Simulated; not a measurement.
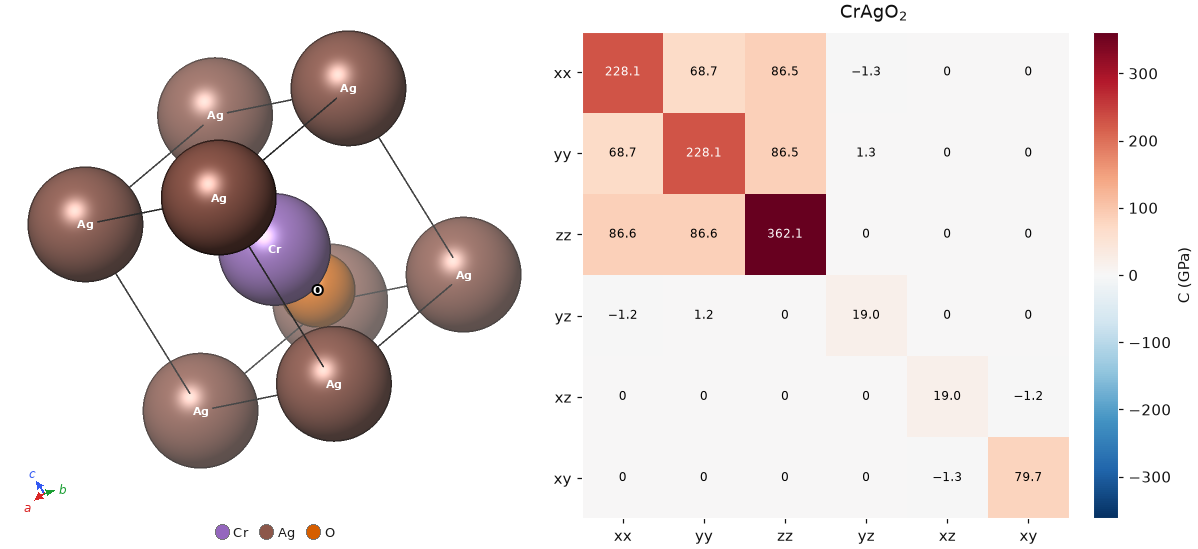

Caption: Stiffness matrix in Voigt order for CrAgO₂, space group R-3m (No. 166). The cell is drawn beside the plot.

All six eigenvalues of the matrix are positive (the least is 19 GPa), so the crystal is mechanically stable. Over all directions E runs from 67 to 312 GPa, a ratio of 4.7, a strong anisotropy. E is 196 GPa along x, 196 GPa along y and 312 GPa along z, and 71 GPa along the body diagonal x + y + z. The Hill averages are K = 141 GPa and G = 49 GPa, Poisson's ratio 0.34; K/G = 2.88.

Calculation: plane-wave density functional theory, PAW datasets, Gaussian smearing 0.05 eV: elastic constants from the stress of strained cells with relaxed atoms, Voigt order in the Cartesian frame of the cell vectors, engineering shear strains. Level: PBE+U, collinear spin. Hubbard U_eff: Cr 3.7 eV. The state reached is ferromagnetic.

- PAW set: soft_2
- wave cutoff: 420 eV
- k mesh: 10×10×10
- symmetry use: detected

Starting cell:
```
CELL_PARAMETERS angstrom
1.52568 0.88085 6.19979
-1.52568 0.88085 6.19979
0.00000 -1.76170 6.19979
ATOMIC_POSITIONS crystal
Cr 0.50000 0.50000 0.50000
Ag 0.00000 0.00000 0.00000
O 0.11335 0.11335 0.11335
O 0.88665 0.88665 0.88665
```

Caveats: a known weakness of the program can leave such a cell on a higher state; state of the open shells carried from another run.

Time and hardware: the PBE+U elastic-constant run behind this (4 atoms in its input) took 4.7 min of wall time on 4 threads of Arm Neoverse V1, with a peak memory of 1.3 GiB. Launch command: `dft run input.yaml --threads 4 --pin off --max-ram 7168MiB --backend cpu --events-out ev --progress --plain --runs-dir out`. The host was shared, and the program was a development build.
